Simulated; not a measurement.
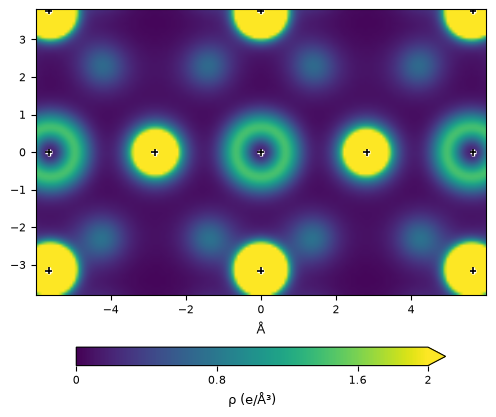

The valence charge density (pseudo) on a plane through atoms (crosses mark nuclei in the plane).

These are results of DFT r2SCAN, scalar-relativistic, plane waves, PAW, not measurements.

Candidates:
A. AlN, a = 4.37 Å, b = 4.37 Å, c = 4.37 Å, α = 90.00°, β = 90.00°, γ = 90.00°. Space group F-43m; a structure from a database of computed crystals, not necessarily the ambient phase.
B. BaTiO3, a = 5.65 Å, b = 5.65 Å, c = 6.92 Å, α = 90.00°, β = 90.00°, γ = 120.00°. Space group R3m; changed on purpose from its base cell (atom 2 (Ti) moved +0.300 A along Cartesian [1 1 1]); not relaxed (largest force 1.8 eV/Å); computed pressure about 5 GPa in this cell; computed without spin polarisation.
C. Mg2FeH6, a = 6.42 Å, b = 6.42 Å, c = 6.42 Å, α = 90.00°, β = 90.00°, γ = 90.00°. Space group Fm-3m; changed on purpose from its base cell (volume × 1.03, shape and atoms relaxed); computed pressure about −2 GPa in this cell; computed without spin polarisation.

Which system is this?

Candidate B: BaTiO3 on the (100) plane of the conventional cell, which holds Ba, Ti and O. Ba–O (2.82 Å): ρ is about 0.19 e/Å³ halfway.

Wall times: r2SCAN single point (2 runs, 4 to 5 atoms), 5.7 to 59 s each on one thread of Intel Xeon 6975P-C (Granite Rapids); r2SCAN relaxation (9 atoms), 40 s on 2 threads of Intel Xeon at 2.5 GHz (Skylake/Cascade Lake). The times give a sense of scale, and aren't a controlled comparison. The hosts were shared, so the times are rough. The program was a development build.
